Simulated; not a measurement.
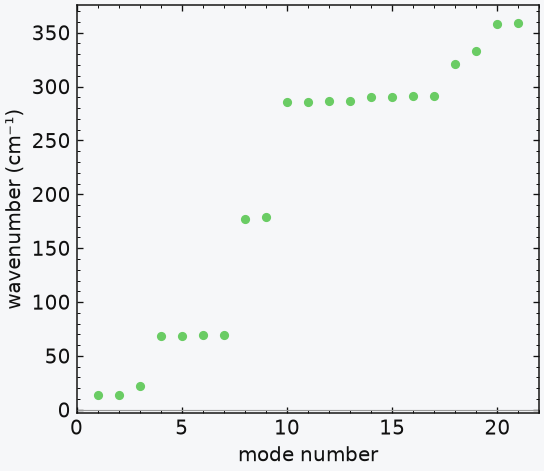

The figure shows the zone-centre optical phonon frequencies (the three acoustic modes are left out).

Method: harmonic phonon frequencies at the zone centre with atoms at rest in the given cell, without the long-range term of polar modes, the three translations left out, imaginary frequencies are negative; plane waves with PAW datasets, Γ-centred k mesh. Level: PBEsol, no spin polarisation.

> For which of these solids was it computed?
A. BaWO₄, I4_1/a (No. 88), 16.4 Å³/atom
B. GaS, P6_3/mmc (No. 194), 22.1 Å³/atom
C. Os, P6_3/mmc (No. 194), 13.9 Å³/atom
D. Sn, I4_1/amd (No. 141), 26.9 Å³/atom

B, GaS: modes from 13.8 to 358.7 cm⁻¹. The others give: BaWO₄, modes from 58.8 to 919.4 cm⁻¹; Sn, modes from 43.0 to 130.0 cm⁻¹; Os, modes from 167.9 to 221.2 cm⁻¹.

For GaS, limits of the calculation: response not fully shown to be converged on the k mesh.

For Os, limits of the calculation: metal sensitive to the k mesh.

For Sn, limits of the calculation: metal sensitive to the k mesh.

Cost: 4 timed runs behind this (PBEsol phonon) took 70 s to 20 min of wall time each, on 1 to 4 threads of Arm Neoverse V1 or Arm Neoverse V2. The hosts were shared with other jobs. The program was a development build.
